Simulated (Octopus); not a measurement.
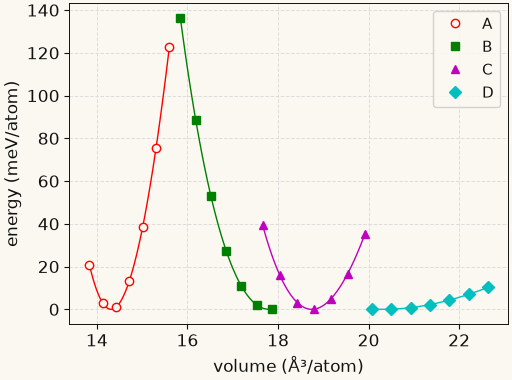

Plotted: energy against volume, with one curve for each element, for Au, Li, Os and Ta (all in space group Fm-3m (No. 225)). The labels are replaced by letters.

How it was computed, with Octopus 16.4: DFT on a real-space grid with pseudopotentials, no spin polarisation; energies at scaled volumes of the given cell, shape and fractions fixed, counted from the fit's minimum, third-order Birch-Murnaghan fit. Level: PBE.

- occupations: Fermi–Dirac
- smearing width: 0.05 eV
- potentials: pseudodojo_pbe

Q: Which letter stands for which compound?

A: A: Os; B: Au; C: Ta; D: Li.

Caveats: the fit and the printed pressures may not fully agree, or the minimum may lie near the end of the range (Au); spin-orbit coupling left out, heavy elements (Au).

Time and hardware: 32 timed runs behind this (PBE equation of state) needed 78 s to 25 min of wall time each (median 2.9 min), on one thread of Arm Neoverse V1 or Arm Neoverse V2. The hosts were shared with other jobs.
